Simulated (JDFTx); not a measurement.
# Electronic-structure run of MoS2

- system: MoS2 (P-3m1, 6 atoms in the cell)
- method: Kohn-Sham DFT of a periodic cell, PBEsol, PseudoDojo-SR-PBEsol-0.4.1-standard (JDFTx 1.7.0 (patched build))

The structure derives from a Materials Project entry.

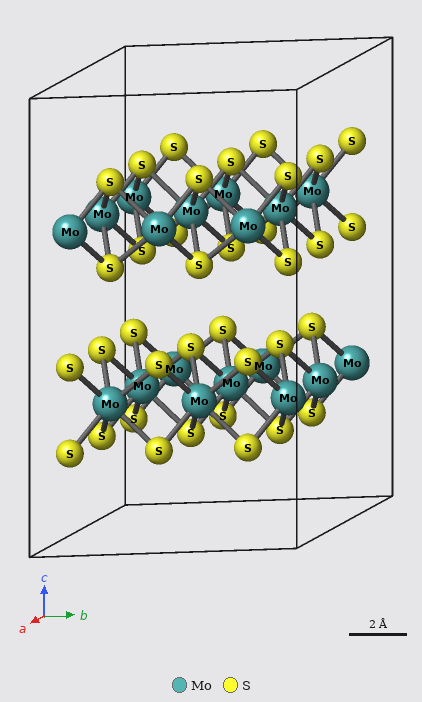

*The structure as given in the input (ball-and-stick view of the 3 × 3 repeat of the cell, with the vacuum cut short, seen slightly off an axis). An atom can appear more than once, as a periodic image.*

Near neighbours in the periodic cell (some may lie outside the picture): Mo has 6 S at 2.40 to 2.41 Å; S has 3 Mo at 2.40 to 2.41 Å.

The input
```
include MoS2.lattice
coords-type Lattice
include MoS2.ionpos

ion-species pseudo/Mo.upf
ion-species pseudo/S.upf
elec-cutoff 40 320
elec-ex-corr gga-PBEsol
elec-smearing Fermi 0.0018374661
elec-n-bands 34
electronic-minimize nIterations 30 energyDiffThreshold 1e-06
davidson-band-ratio 1.3
forces-output-coords Cartesian
include path.kpoints
symmetries none
fix-electron-density run.$VAR

dump-name bands.$VAR
dump End Ecomponents EigStats BandEigs Kpoints Forces
```

File MoS2.lattice
```
lattice \
    6.0179111844    -3.0089555922     0.0000000000 \
    0.0000000000     5.2116639634     0.0000000000 \
    0.0000000000     0.0000000000    40.9513755950
```

File MoS2.ionpos
```
ion Mo     0.3333333333     0.6666666667     0.8511602300 1
ion Mo     0.6666666667     0.3333333333     0.1488397700 1
ion S      0.6666666667     0.3333333333     0.7796253900 1
ion S      0.3333333333     0.6666666667     0.0772510000 1
ion S      0.6666666667     0.3333333333     0.9227490000 1
ion S      0.3333333333     0.6666666667     0.2203746100 1
```

File path.kpoints
```
kpoint +0.0000000000 +0.0000000000 +0.0000000000 0.019607843137
kpoint +0.0625000000 +0.0000000000 +0.0000000000 0.019607843137
kpoint +0.1250000000 +0.0000000000 +0.0000000000 0.019607843137
kpoint +0.1875000000 +0.0000000000 +0.0000000000 0.019607843137
kpoint +0.2500000000 +0.0000000000 +0.0000000000 0.019607843137
kpoint +0.3125000000 +0.0000000000 +0.0000000000 0.019607843137
kpoint +0.3750000000 +0.0000000000 +0.0000000000 0.019607843137
kpoint +0.4375000000 +0.0000000000 +0.0000000000 0.019607843137
kpoint +0.5000000000 +0.0000000000 +0.0000000000 0.019607843137
kpoint +0.4583333333 +0.0833333333 +0.0000000000 0.019607843137
kpoint +0.4166666667 +0.1666666667 +0.0000000000 0.019607843137
kpoint +0.3750000000 +0.2500000000 +0.0000000000 0.019607843137
kpoint +0.3333333333 +0.3333333333 +0.0000000000 0.019607843137
kpoint +0.2962962963 +0.2962962963 +0.0000000000 0.019607843137
kpoint +0.2592592593 +0.2592592593 +0.0000000000 0.019607843137
kpoint +0.2222222222 +0.2222222222 +0.0000000000 0.019607843137
kpoint +0.1851851852 +0.1851851852 +0.0000000000 0.019607843137
kpoint +0.1481481481 +0.1481481481 +0.0000000000 0.019607843137
kpoint +0.1111111111 +0.1111111111 +0.0000000000 0.019607843137
kpoint +0.0740740741 +0.0740740741 +0.0000000000 0.019607843137
kpoint +0.0370370370 +0.0370370370 +0.0000000000 0.019607843137
kpoint +0.0000000000 +0.0000000000 +0.0000000000 0.019607843137
kpoint +0.0000000000 +0.0000000000 +0.5000000000 0.019607843137
kpoint +0.0625000000 +0.0000000000 +0.5000000000 0.019607843137
kpoint +0.1250000000 +0.0000000000 +0.5000000000 0.019607843137
kpoint +0.1875000000 +0.0000000000 +0.5000000000 0.019607843137
kpoint +0.2500000000 +0.0000000000 +0.5000000000 0.019607843137
kpoint +0.3125000000 +0.0000000000 +0.5000000000 0.019607843137
kpoint +0.3750000000 +0.0000000000 +0.5000000000 0.019607843137
kpoint +0.4375000000 +0.0000000000 +0.5000000000 0.019607843137
kpoint +0.5000000000 +0.0000000000 +0.5000000000 0.019607843137
kpoint +0.4666666667 +0.0666666667 +0.5000000000 0.019607843137
kpoint +0.4333333333 +0.1333333333 +0.5000000000 0.019607843137
kpoint +0.4000000000 +0.2000000000 +0.5000000000 0.019607843137
kpoint +0.3666666667 +0.2666666667 +0.5000000000 0.019607843137
kpoint +0.3333333333 +0.3333333333 +0.5000000000 0.019607843137
kpoint +0.3030303030 +0.3030303030 +0.5000000000 0.019607843137
kpoint +0.2727272727 +0.2727272727 +0.5000000000 0.019607843137
kpoint +0.2424242424 +0.2424242424 +0.5000000000 0.019607843137
kpoint +0.2121212121 +0.2121212121 +0.5000000000 0.019607843137
kpoint +0.1818181818 +0.1818181818 +0.5000000000 0.019607843137
kpoint +0.1515151515 +0.1515151515 +0.5000000000 0.019607843137
kpoint +0.1212121212 +0.1212121212 +0.5000000000 0.019607843137
kpoint +0.0909090909 +0.0909090909 +0.5000000000 0.019607843137
kpoint +0.0606060606 +0.0606060606 +0.5000000000 0.019607843137
kpoint +0.0303030303 +0.0303030303 +0.5000000000 0.019607843137
kpoint +0.0000000000 +0.0000000000 +0.5000000000 0.019607843137
kpoint +0.5000000000 +0.0000000000 +0.5000000000 0.019607843137
kpoint +0.5000000000 +0.0000000000 +0.0000000000 0.019607843137
kpoint +0.3333333333 +0.3333333333 +0.0000000000 0.019607843137
kpoint +0.3333333333 +0.3333333333 +0.5000000000 0.019607843137
```

Run on 1 thread of AMD EPYC 7571, 176 GiB of memory available, shared host.

Run as:
```bash
jdftx -c 1 -i bands.in -o bands.out
```

Log
```
*************** JDFTx 1.7.0 (patched build) ***************

Input parsed successfully to the following command list (including defaults):
[... the input with its defaults ...]

---------- Initializing the Grid ----------
R =
[      6.01791     -3.00896            0  ]
[            0      5.21166            0  ]
[            0            0      40.9514  ]
unit cell volume = 1284.37
G =
[    1.04408     0.6028         -0  ]
[          0     1.2056          0  ]
[          0         -0    0.15343  ]
Minimum fftbox size, Smin = [  52  52  332  ]
Chosen fftbox size, S = [  54  54  336  ]

---------- Initializing tighter grid for wavefunction operations ----------
R =
[      6.01791     -3.00896            0  ]
[            0      5.21166            0  ]
[            0            0      40.9514  ]
unit cell volume = 1284.37
G =
[    1.04408     0.6028         -0  ]
[          0     1.2056          0  ]
[          0         -0    0.15343  ]
Minimum fftbox size, Smin = [  36  36  236  ]
Chosen fftbox size, S = [  36  36  240  ]

---------- Exchange Correlation functional ----------
Initalized PBEsol GGA exchange.
Initalized PBEsol GGA correlation.

---------- Setting up pseudopotentials ----------
Width of ionic core gaussian charges (only for fluid interactions / plotting) set to 0

Reading pseudopotential file 'pseudo/Mo.upf':
  'Mo' pseudopotential, 'PBESOL' functional
  Generated using ONCVPSP code by D. R. Hamann
  14 valence electrons, 4 orbitals, 6 projectors, 1001 radial grid points, with lMax = 2
    4S    l: 0   occupation:  2.0   eigenvalue: -2.363064
    4P    l: 1   occupation:  6.0   eigenvalue: -1.413234
    4D    l: 2   occupation:  5.0   eigenvalue: -0.138516
    5S    l: 0   occupation:  1.0   eigenvalue: -0.151378
  Core radius for overlap checks: 1.35 bohrs.

Reading pseudopotential file 'pseudo/S.upf':
  'S' pseudopotential, 'PBESOL' functional
  Generated using ONCVPSP code by D. R. Hamann
  6 valence electrons, 2 orbitals, 6 projectors, 1001 radial grid points, with lMax = 2
    3S    l: 0   occupation:  2.0   eigenvalue: -0.631879
    3P    l: 1   occupation:  4.0   eigenvalue: -0.256451
  Core radius for overlap checks: 1.58 bohrs.

Initialized 2 species with 6 total atoms.
Specified kpoint weights do not add to 1
Failed.
```

Outcome

```tsv
quantity	value
outcome	refused by the program
space group (tolerance 0.01 Å)	P-3m1 (164)
```

Diagnosis

The program refused the input: “Initialized 2 species with 6 total atoms. Specified kpoint weights do not add to 1”

The PBEsol band structure behind this (6 atoms in its input) lasted 0.9 s of wall time on one thread of AMD EPYC 7571. The machine was shared, so the time is rough.
